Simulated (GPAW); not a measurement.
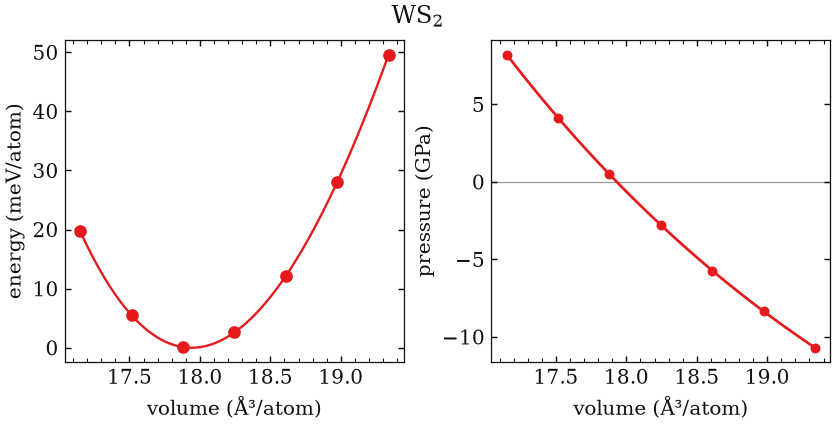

The figure shows the energy and pressure against volume for WS₂, space group P6_3/mmc (No. 194).

Cell as given: a = 3.180 Å, b = 3.180 Å, c = 12.500 Å, α = 90.00°, β = 90.00°, γ = 120.00°; 6 atoms.

How it was computed, with GPAW 26.7.0: PAW DFT in plane waves, on a grid or in atomic orbitals, no spin polarisation; energies at scaled volumes of the given cell, shape and fractions fixed, counted from the fit's minimum, third-order Birch-Murnaghan fit. Level: PBEsol.

k mesh 10×10×3; occupations Fermi–Dirac; smearing width 0.05 eV; potentials PAW data sets made by gpaw setup for the functional; wave cutoff 600 eV; program settings basis pw.

**How stiff is the solid, and where is its volume at rest?**

A third-order Birch–Murnaghan fit gives V0 = 17.94 Å³/atom, B0 = 167 GPa and B′ = 4.4.

**Read off the course of the pressure.**

It falls from 8.22 GPa at volume 17.15 Å³/atom to −10.70 GPa at 19.34 Å³/atom, and changes sign near 17.93 Å³/atom.

Limits of the calculation: the atomic fractions, and in a volume scan the shape, are frozen while scaling, which makes layered, chain and framework solids too stiff.

Timing: the PBEsol equation of state behind this (6 atoms in its input) needed 3.3 min on 4 MPI ranks of Arm Neoverse V2. The host was shared with other jobs.
